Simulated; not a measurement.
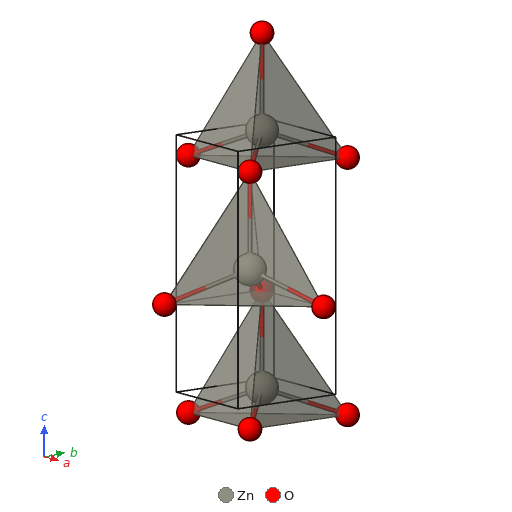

System: ZnO, space group P6_3mc (No. 186). The picture shows the cell.

Structure:
```yaml
crystal:
  lattice:
    - [3.27948, 0.00000, 0.00000]
    - [-1.63974, 2.84011, 0.00000]
    - [0.00000, 0.00000, 5.29313]
  atoms:
    - { symbol: Zn, position: [0.33333, 0.66667, 0.00150] }
    - { symbol: Zn, position: [0.66667, 0.33333, 0.50150] }
    - { symbol: O, position: [0.33333, 0.66667, 0.38060] }
    - { symbol: O, position: [0.66667, 0.33333, 0.88060] }
```

How it was computed, with an electronic-structure code: deformation of a crystal at fixed volume, lengths along the axis scaled against those across it, fractional coordinates fixed, by plane-wave density functional theory with PAW datasets, free energies less that of the undisturbed cell, pressure positive in compression; scalar-relativistic. Level: PBE, no spin polarisation.

wave cutoff 420 eV; k mesh 12×12×6; occupations Gaussian; smearing width 0.05 eV; k shift (0, 0, 0) (mesh steps); start relaxed; path axial; axis direction (0, 0, 1) (Cartesian unit vector).

Describe the result: the energy change, pressure and gap on the k mesh against relative axial ratio. The relative axial ratio takes the values 0.80, 0.85, 0.92, 0.96, 1.00, 1.05, 1.10, 1.20, 1.30.

The energy change is 302 meV/atom at relative axial ratio 0.80 and 294 meV/atom at 1.30; the lowest computed point is at relative axial ratio 1.00 (0 meV/atom). The pressure goes from 10.9 GPa at relative axial ratio 0.80 to 10.4 GPa at 1.30, not monotonically, with a low of 0.0 GPa at 1.00. The gap on the k mesh is zero at relative axial ratio 1.30 and open elsewhere, at most 0.803 eV at 0.80.

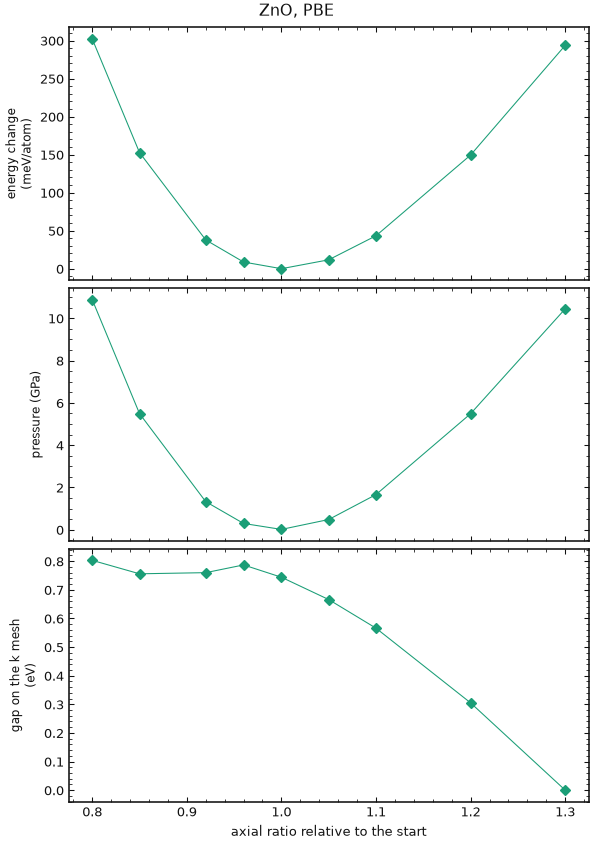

Keep in mind: gap closes along the scan on a mesh chosen for the insulator; the atomic fractions, and in a volume scan the shape, are frozen while scaling, which makes layered, chain and framework solids too stiff.

Time and hardware: 9 of the runs behind this (PBE single point; inputs of 4 atoms) took 5.1 to 7.4 s of wall time each (median 5.7 s), on one thread of Intel Xeon Platinum 8488C (Sapphire Rapids). Launch command: `dft run input.yaml --threads 1 --pin off --max-ram 2560MiB --backend cpu --events-out ev --progress --plain --runs-dir out`. The hosts were shared, and the program was a development build.
